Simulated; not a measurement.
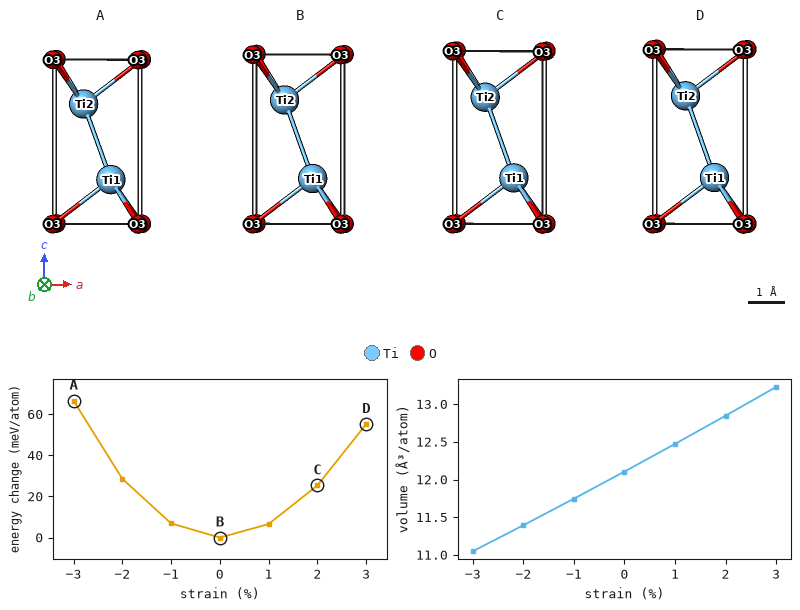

Members of a series of calculations on solid Ti2O (set up in P-3m1), marked on the first curve. A ball-and-stick model of the cell of the calculation, seen from a free direction.

Theory: DFT r2SCAN, scalar-relativistic, plane waves, PAW. Set-up: plane-wave cutoff 500 eV; k-point mesh 24 × 24 × 12; occupations gaussian; smearing width 0.1 eV; no spin polarisation.

Which kind of strain is it, and how does the structure respond?

Answer. Equal strain along all axes, cell held, atoms relaxed. A (strain −3.0 %): energy change 66.6 meV/atom, volume 11.05 Å³ per atom. B (strain 0.0 %): energy change 0.0 meV/atom, volume 12.11 Å³ per atom. C (strain 2.0 %): energy change 25.3 meV/atom, volume 12.85 Å³ per atom. D (strain 3.0 %): energy change 55.2 meV/atom, volume 13.23 Å³ per atom. The rest compares A with D. Cell: a = b 2.863 → 3.040 Å (+6.2 %), c 4.670 → 4.958 Å (+6.2 %). Volume +19.7 %. Near-neighbour distances before and after: Ti–Ti 2.705 → 2.903 Å, Ti–Ti 2.863 → 3.040 Å, O–Ti 2.081 → 2.198 Å.

Wall-clock times with 3 atoms in the input, where recorded: r2SCAN single point, 30 s on one thread of Intel Xeon Platinum 8488C (Sapphire Rapids); r2SCAN relaxation (6 runs), 85 s to 1.8 min each on one thread of Intel Xeon 6975P-C (Granite Rapids). This isn't a like-for-like benchmark. The hosts were shared with other jobs. The program was a development build.
